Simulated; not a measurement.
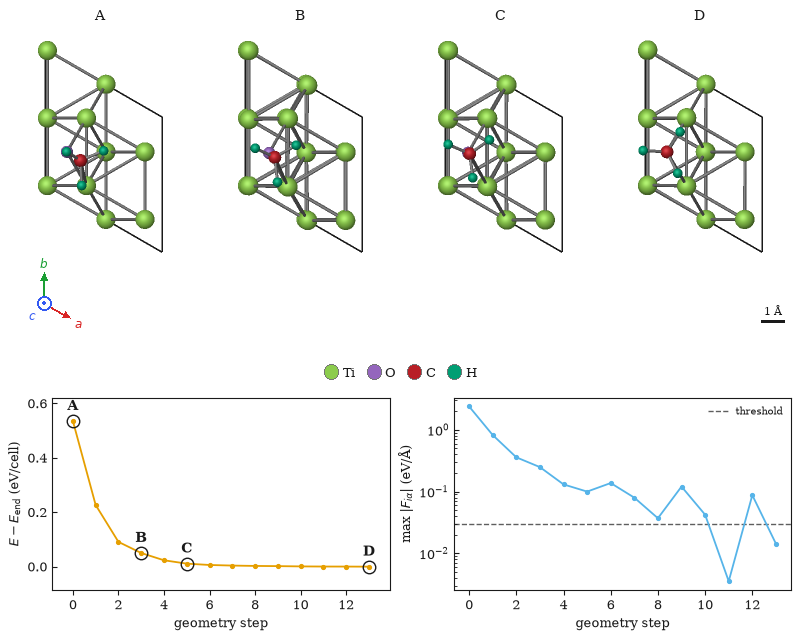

Frames of a constrained relaxation of a slab of composition Ti₁₆H₃CO (cut from the P6_3/mmc phase), marked on the history of the run. The picture is a ball-and-stick view of the cell of the calculation, outlined in the plane, without the vacuum (origin shifted), seen along the c axis.

Case: OCH3 put at a hollow Ti-Ti-Ti site. The slab is the (0 0 1) face of Ti with OCH3 on it. 8 atoms are held fixed.

Method: DFT PBE, scalar-relativistic, plane waves, PAW. Set-up: plane-wave cutoff 420 eV; k-point mesh 6 × 6 × 1; occupations gaussian; smearing width 0.1 eV; no spin polarisation; dipole correction; atoms relaxed in a fixed cell; force threshold 0.03 eV/Å; at most 70 steps.

> What happens along the run?

The largest move is that of an H atom, 1.34 Å at 78° to the normal (+c side). Largest moves by element: H 1.34 Å, C 0.70 Å, O 0.23 Å, Ti 0.10 Å. The cell doesn't change. Among the contacts that change: C–Ti 2.952 → 3.163 Å, O–Ti 2.265 → 2.102 Å, Ti–Ti 2.749 → 2.694 Å, Ti–Ti 2.938 → 2.990 Å. Bond angles that change, for instance: Ti–O–C 152.6° → 125.2°, Ti–O–C 104.3° → 125.2°, Ti–O–Ti 80.9° → 90.1°. After 13 geometry steps the energy has fallen by 0.535 eV per cell of the calculation. Largest force component left free by the constraints: 2.4 eV/Å at the start, 0.014 eV/Å at the end. The forces were under the threshold at step 11 (counted from 0), but the run went on from there. The run took 8.1 min on 4 threads of Intel(R) Xeon(R) 6975P-C (Granite Rapids), on a shared host, peak memory 3.2 GiB. From step 0 to 3: an H atom moves most (0.58 Å), energy −0.485 eV per cell of the calculation. From step 3 to 5: an H atom moves most (0.39 Å), energy −39.1 meV per cell of the calculation. From step 5 to 13: an H atom moves most (0.54 Å), energy −11.2 meV per cell of the calculation.

Limits of the set-up: the cell has an odd number of electrons but was run without spin polarisation; the periodic images lie only 5.9 Å apart, so the values are limited by the cell's size.
